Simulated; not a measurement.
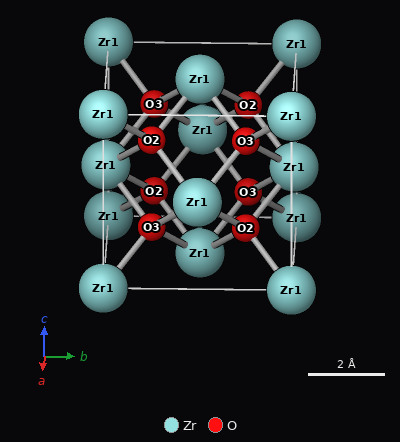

Fig. 1: The input geometry (ball-and-stick view of the cell 4 times as large as that of the calculation, set on its symmetry axes, seen at an oblique angle; atoms are numbered from 1 in the order of the input). Near neighbours in the crystal (not all of them lie inside the picture): Zr has 8 O at 2.16 Å; O has 4 Zr at 2.16 Å.

# Single-point calculation, with input and output: ZrO$_{2}$

The run: single-point calculation of ZrO$_{2}$ (3 atoms in the cell). Method and program: DFT, LDA, plane waves, PAW.

The structure derives from an entry of the Crystallography Open Database.

**Input file**
```yaml
crystal:
  lattice:
    - [0.0, 2.4954505508, 2.4954505508]
    - [2.4954505508, 0.0, 2.4954505508]
    - [2.4954505508, 2.4954505508, 0.0]
  atoms:
    - { symbol: Zr, position: [0.0, 0.0, 0.0], spin: 0.2 }
    - { symbol: O, position: [0.25, 0.25, 0.25], spin: 0.2 }
    - { symbol: O, position: [0.75, 0.75, 0.75], spin: 0.2 }
basis:
  ecutwfc: 420
kpoints:
  mp_grid: { grid: [8, 8, 8] }
hamiltonian:
  xc: lda
scf:
  occupations: { method: fixed }
output:
  forces: true
  eigenvalues: true
  stress: true
magnetization:
  spin_polarized: true
```

Hardware: 1 thread of Intel Xeon (Granite Rapids), 32 GiB of memory available, shared host.

Launch command:
```bash
dft run input.yaml --threads 1 --pin off --max-ram 3072MiB --backend cpu --events-out ev --progress --plain --runs-dir out
```

**Log**
```
Error: inconsistent input (scf.occupations.method, magnetization): a σ = 0 step fill (method: fixed, or a smearing width below the step floor) with no hard lock on the total moment puts the same N_el/2 bands in each spin channel, which gives a total moment of zero, but the starting moments sum to +0.6000 μB; make the starting moments (crystal.atoms[].spin / magnetization.per_species / magnetization.initial_magnetization) sum to zero, or set magnetization.spin_locking.lock_magnetization: hard with an even integer magnetization.initial_magnetization, or use a smearing method with a finite width, such as fermi_dirac
```

**Outcome**

- outcome: refused by the program
- space group (tolerance 0.01 Å): Fm-3m (225)

**What went wrong**

Settings chosen away from the usual ones: magnetization set to {"spin_polarized": true}. The program refused the input: “inconsistent input (scf.occupations.method, magnetization): a σ = 0 step fill (method: fixed, or a smearing width below the step floor) with no hard lock on the total moment puts the same N_el/2 bands in each spin channel, which gives a total moment of zero, but the starting moments sum to +0.6000 μB …”

Timing: the run behind this (3 atoms in its input) lasted 0.1 s of wall time on one thread of Intel Xeon 6975P-C (Granite Rapids). The machine was shared with other jobs. The program was a development build.
